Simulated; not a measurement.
Consider Zn$_{3}$InGaO$_{6}$.

Input file:

```
crystal:
  lattice:
    - [1.6684887915, 0.9633024529, 14.0415186063]
    - [-1.6684887915, 0.9633024529, 14.0415186063]
    - [0.0, -1.9266049058, 14.0415186063]
  atoms:
    - { symbol: Zn, position: [0.26097, 0.26097, 0.26097] }
    - { symbol: Zn, position: [0.741115, 0.741115, 0.741115] }
    - { symbol: Zn, position: [0.865727, 0.865727, 0.865727] }
    - { symbol: In, position: [0.000896, 0.000896, 0.000896] }
    - { symbol: Ga, position: [0.137173, 0.137173, 0.137173] }
    - { symbol: O, position: [0.913205, 0.913205, 0.913205] }
    - { symbol: O, position: [0.089752, 0.089752, 0.089752] }
    - { symbol: O, position: [0.184721, 0.184721, 0.184721] }
    - { symbol: O, position: [0.804268, 0.804268, 0.804268] }
    - { symbol: O, position: [0.693896, 0.693896, 0.693896] }
    - { symbol: O, position: [0.308279, 0.308279, 0.308279] }
basis:
  ecutwfc: 420
kpoints:
  mp_grid: { grid: [9, 9, 9] }
hamiltonian:
  xc: pbe
  pseudopotentials: { kind: paw, paw: { folder: soft_1 } }
scf:
  occupations: { method: gaussian, width: 0.02 }
output:
  forces: true
  stress: true
  eigenvalues: true
  write_density: true
  write_potential: true
  elf: true
  volumetric_format: npy
relax:
  adjacent_minimum: "off"
  f_tol: 0.005
  max_steps: 80
  cell: { stress_tol: 0.05 }
```

Command:

```sh
dft run input.yaml --threads 4 --pin off --max-ram 8192MiB --backend cpu --events-out ev --progress --plain --runs-dir out
```

Below, planes, directions and counts refer to the conventional cell (a = 3.33 Å, b = 3.33 Å, c = 41.97 Å, α = 90.00°, β = 90.00°, γ = 120.00°).

The fields are those of the relaxed geometry.

Space group R3m; a cell that goes back to a database of computed crystals (as listed there, or changed since), not necessarily the ambient phase; PAW files of the earlier set (soft_1).

Computed with DFT PBE, scalar-relativistic, plane waves, PAW.

> What can the converged valence pseudo-density and electron localisation function tell about the bonding?

Ga–O (1.92 Å): ρ at the midpoint is about 0.68 e/Å³; the ELF peaks at about 0.80 in the valence shell of O, 0.6 Å from its nucleus, and is about 0.35 at the midpoint.
Zn–O (1.98 Å): ρ is about 0.62 e/Å³ halfway; the ELF peaks at about 0.85 in the valence shell of O, 0.6 Å from its nucleus, and is about 0.25 at the midpoint (no localised pair shows between them).
In–O (2.21 Å): ρ at the midpoint is about 0.46 e/Å³; the ELF peaks at about 0.85 in the valence shell of O, 0.6 Å from its nucleus, and is about 0.15 at the midpoint (no localised pair shows between them).
Ga–O (1.99 Å): ρ at the midpoint is about 0.62 e/Å³; the ELF peaks at about 0.85 in the valence shell of O, 0.6 Å from its nucleus, and is about 0.35 at the midpoint.

> Does the calculation make it a metal, or give it a gap?

It is gapped, with a Kohn–Sham gap of 0.98 eV at the computed k-points, an upper bound to the gap of this method.

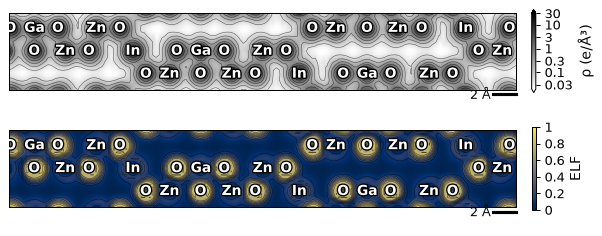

Computed valence pseudo-density and electron localisation function on the (110) plane of the conventional cell, in this order. 

Time and hardware: a run of the PBE cell relaxation behind this (11 atoms in its input) took 3.1 min (wall time) on 4 threads of Arm Neoverse V2, with a peak memory of 0.84 GiB. The host was shared, so the time is rough. The program was a development build.
